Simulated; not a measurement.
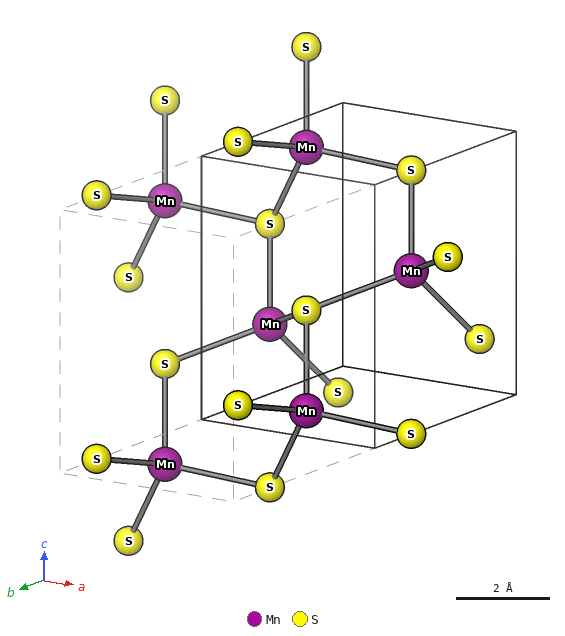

A ball-and-stick picture of a crystal structure, seen from a general direction. One conventional unit cell is drawn solid; the view covers 1×2×1 cells. A few atoms beyond the faces are included. Cell: a = 3.990 Å, b = 3.990 Å, c = 6.388 Å, α = 90.00°, β = 90.00°, γ = 120.00°.

What structure is drawn here?

- It has the composition MnS.
- The lattice is primitive hexagonal and the space group P6_3mc (No. 186).
- The prototype is wurtzite.
- The cell has 4 atoms, namely 2 Mn, 2 S.
- Around each Mn lie four S in a tetrahedral arrangement at about 2.4 Å. S is coordinated by four Mn in a tetrahedral arrangement at about 2.4 Å.
- The bonds build a three-dimensional framework.

It goes back to a structure as deposited in the Crystallography Open Database. Earlier steps of the study, as a rule a relaxation of our own, may have changed the cell and positions, so they can lie some per cent off the listed ones. A calculation with the program used it as input.

Cost: the PBE single point with spin-orbit coupling behind this (4 atoms in its input) took 2.5 min (wall time) on 4 threads of Intel Xeon Platinum 8488C (Sapphire Rapids), with a peak memory of 3.8 GiB. The host was shared with other jobs. The program was a development build.
